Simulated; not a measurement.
CsI: several calculations on one system

Part 1: Vibrations

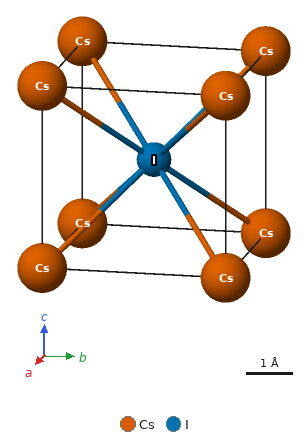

Normal modes of a crystal of CsI relaxed at 6 GPa, space group Pm-3m (No. 221), at the zone centre. Style: ball-and-stick. Shown: the cell of the calculation, slightly off an axis.

Computed with DFT PBEsol, scalar-relativistic, plane waves, PAW. (plane-wave cutoff 420 eV; k-point mesh 6 × 6 × 6; occupations fixed; target pressure 6 GPa; no spin polarisation)

Frequencies are those without the non-analytic (LO–TO) term.

**Give the spectrum at this point.**

The calculation's cell holds 2 atoms, so there are 3 optical modes, in 1 level. The optical modes span T₁u. No level is unstable.

| level | symmetry | frequency (cm⁻¹) | activity |
| --- | --- | --- | --- |
| 1 | T₁u | 105 | infrared-active |

The modes drawn as arrows (one member of each degenerate set):

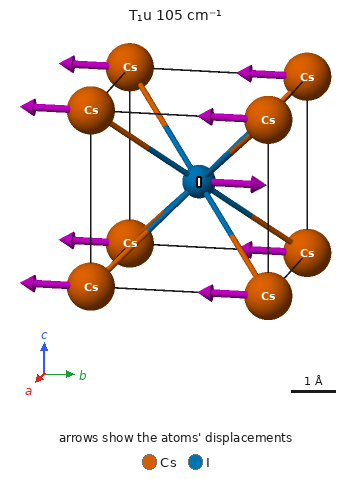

Part 2: Vibrations

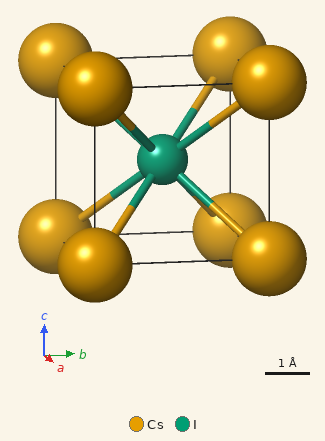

Lattice vibrations of a crystal of CsI relaxed at 9 GPa, at the zone centre. A ball-and-stick model of the cell of the calculation, seen slightly off an axis.

Method: DFT PBEsol, scalar-relativistic, plane waves, PAW.

The input:
```yaml
crystal:
  lattice:
    - [4.062528854, 0.0, 0.0]
    - [0.0, 4.062528854, 0.0]
    - [0.0, 0.0, 4.062528854]
  atoms:
    - { symbol: Cs, position: [0.0, 0.0, 0.0] }
    - { symbol: I, position: [0.5, 0.5, 0.5] }
basis:
  ecutwfc: 420
kpoints:
  mp_grid: { grid: [6, 6, 6] }
hamiltonian:
  xc: pbesol
scf:
  occupations: { method: fixed }
output:
  eigenvalues: true
phonons:
  method: dfpt
  dielectric: true
  rigid_motions: translations
  eigenvectors: true
```

Command:
```bash
dft run input.yaml --threads 1 --pin off --max-ram 1228MiB --backend cpu --events-out ev --progress --plain --runs-dir out
```

Frequencies are those without the non-analytic (LO–TO) term.

> Which optical modes does it have, at what frequencies, and is it stable there?

The calculation's cell holds 2 atoms, so there are 3 optical modes, in 1 level. The optical modes span T₁u. No level is unstable.

```tsv
level	symmetry	frequency (cm⁻¹)	activity
1	T₁u	119	infrared-active
```

The displacement patterns (one member of each degenerate set):

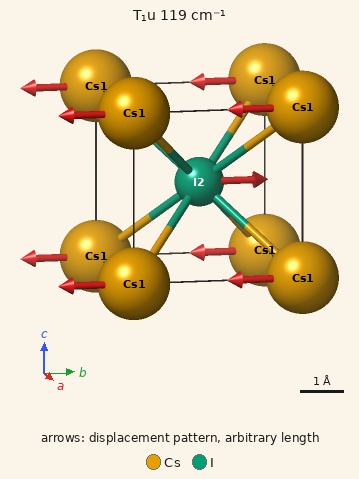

Part 3: Softest mode

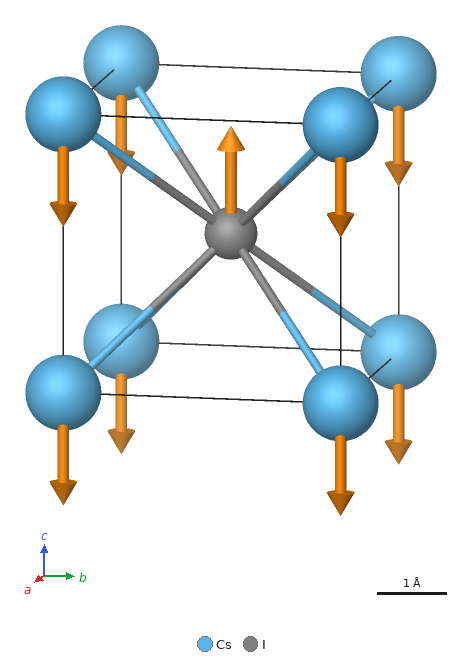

The lowest optical mode of solid CsI relaxed at 6 GPa, space group Pm-3m (No. 221), at the zone centre. Displacements are drawn as orange arrows; their common scale and sign are arbitrary. A ball-and-stick model of the cell of the calculation, seen slightly off an axis.

The calculation used DFT LDA, scalar-relativistic, plane waves, PAW. Set-up: plane-wave cutoff 420 eV; k-point mesh 6 × 6 × 6; occupations fixed; target pressure 6 GPa; no spin polarisation.

Frequencies are those without the non-analytic (LO–TO) term.

Is this crystal at a minimum with respect to the drawn distortion?

Answer. Yes: this softest mode has a real frequency, and so have all others here. That speaks for this wave vector alone: the rest of the zone isn't judged here. This is the T₁u mode (triply degenerate; one member of the set is drawn) at 110 cm⁻¹, the only optical level, infrared-active by symmetry. The I sublattice moves against the Cs sublattice, along c; the kinetic energy is shared as I 51 %, Cs 49 %. Its infrared intensity is 1.9 (D/Å)²/amu for the set. The value is the transverse one; the longitudinal partner lies at 128 cm⁻¹.

Wall time of the runs: LDA phonon run, 37 s; PBEsol phonon run (2 runs), 39 to 41 s each. They ran on one thread of Intel Xeon Platinum 8259CL (Skylake/Cascade Lake). This isn't a like-for-like benchmark. The hosts were shared with other jobs. The program was a development build.
